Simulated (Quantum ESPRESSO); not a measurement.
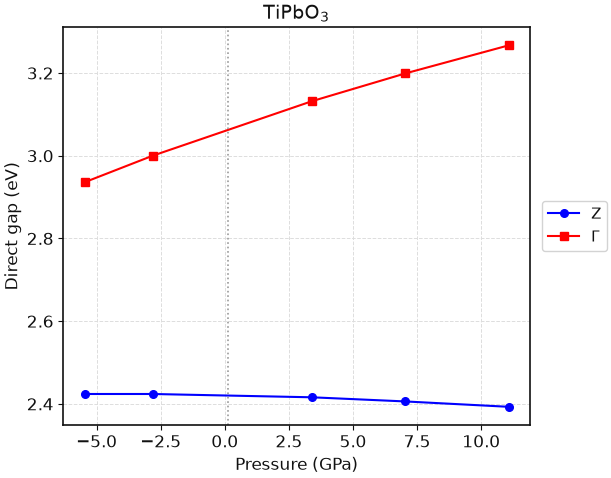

Direct gap at each named k point. One run is left out (dotted line).

System: TiPbO3, space group P4mm, 5 atoms in the cell. The cell is scaled at fixed shape and fractional positions. At 13.16 Å³/atom, a = 3.905 Å, c = 4.314 Å (tetragonal axes). Quantum ESPRESSO 7.5; PBE, SSSP 1.3 efficiency PBE, no spin polarisation, no spin-orbit coupling, 7×7×6 k mesh, 748 eV cutoff.

```csv
pressure,Z (eV),Γ (eV),volume (Å³/atom)
−5.5 GPa,2.42,2.94,13.68
−2.8 GPa,2.42,3.00,13.42
3.4 GPa,2.42,3.13,12.90
7.0 GPa,2.41,3.20,12.64
11.1 GPa,2.39,3.27,12.39
```

Question: Fill in the row for 0.1 GPa.

Answer: Fits through the other points give 2.42 eV at Z and 3.06 eV at Γ (straight lines). The run itself gives 2.42 and 3.06 eV, within 0.01 eV of the estimates.

Question: What are the pressure coefficients?

Answer: Straight lines through the points have slopes of −2 at Z and +20 at Γ (meV per GPa).

The smallest gap over all k points computed is 1.96, 1.95, 1.94, 1.93, 1.91 and 1.89 eV in turn; it lies up to 0.50 eV under the lowest value plotted. Spin-orbit coupling is left out, which matters for Pb. The cell is a database's computed one. A mesh with an odd division misses points of the zone boundary, where a smaller gap can lie.

Run times: 6 timed runs behind this (PBE single point; inputs of 5 atoms) took 71 to 90 s of wall time each (median 76 s), on one thread of Intel Xeon Platinum 8488C (Sapphire Rapids). Launch command of the longest: `OMP_NUM_THREADS=1 pw.x -in pw.in > pw.out`. The hosts were shared, so the times are rough.
